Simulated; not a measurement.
# Eu3Mg8P8 (cell with a defect): what the fields show

```
Eu Mg P
1.0
     0.00000    0.00000   -7.04283
     4.27812    7.40991    0.00000
     4.27812   -7.40991    0.00000
Eu Mg P
3 8 8
Direct
  0.00000 0.00000 0.50000
  0.00000 0.50000 0.00000
  0.00000 0.50000 0.50000
  0.35608 0.16079 0.32157
  0.35608 0.16079 0.83921
  0.38330 0.66667 0.33333
  0.35608 0.67843 0.83921
  0.61670 0.33333 0.66667
  0.64392 0.32157 0.16079
  0.64392 0.83921 0.67843
  0.64392 0.83921 0.16079
  0.73835 0.17213 0.34426
  0.73835 0.17213 0.82787
  0.76261 0.66667 0.33333
  0.73835 0.65574 0.82787
  0.23739 0.33333 0.66667
  0.26165 0.34426 0.17213
  0.26165 0.82787 0.65574
  0.26165 0.82787 0.17213
```

No Hubbard U on the f states and no spin–orbit coupling; spin-polarised.

Method: DFT PBE, scalar-relativistic, plane waves, PAW.

The density is the valence pseudo-density of a PAW calculation; it isn't the true density close to the nuclei.

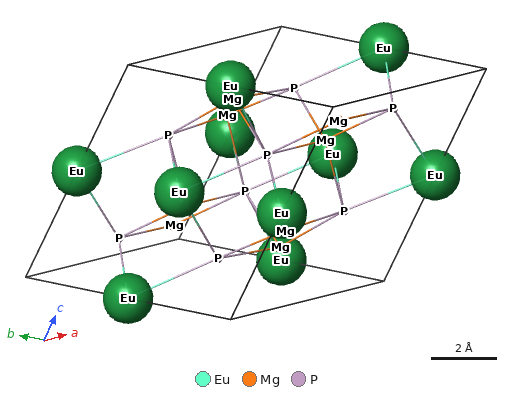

Figure 1. Isosurface of the spin density (up minus down) at +0.5 e/Å³ (green), seen at an oblique angle. Sticks mark near contacts.

**Describe the spin distribution.**

The spin density sits on Eu: +6.5 μB (×3) in one cell of 19 atoms, with smaller moments on other sites: P (up to −0.09 μB): parallel moments (a ferromagnetic arrangement) in this solution. The cell of the calculation (19 atoms) carries 19.1 μB of net spin moment.

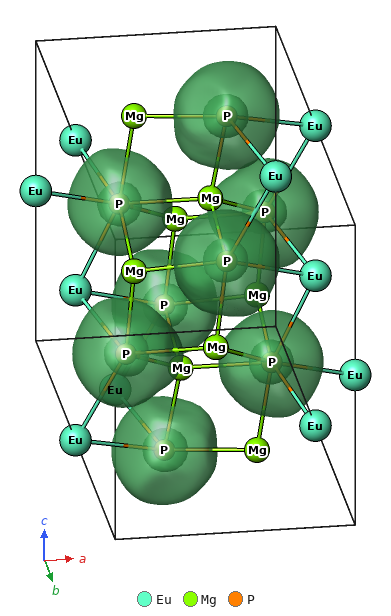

Figure 2. Isosurface of the ELF at 0.65 (green), seen at an oblique angle. Only the valence region is drawn (cores and ρ < 0.01 e/Å³ removed). Sticks mark near contacts.

**Identify the bonds, lone pairs and shells in this picture.**

The surface consists of eight regions wrapped around P (the valence shell of each), counted in one cell of 19 atoms. Any copies at cell faces, edges or corners count once.


Mg–P (2.54 Å): the ELF peaks at about 0.90 in the valence shell of P, 1.0 Å from its nucleus, and is about 0.80 at the midpoint. Eu–P (2.98 Å): the ELF peaks at about 0.85 in the valence shell of P, 0.9 Å from its nucleus, and drops to about 0.15 between the two atoms.

**Metal or insulator at this level of theory?**

It has no gap at the Fermi level in this calculation.

Timing: the PBE relaxation behind this (19 atoms in its input) took 60 s (wall time) on 8 threads of Arm Neoverse V1, with a peak memory of 2.2 GiB. Launch command: `dft run input.yaml --threads 8 --pin off --max-ram 14336MiB --backend cpu --events-out ev --progress --plain --runs-dir out`. The host was shared, so the time is rough. The program was a development build.
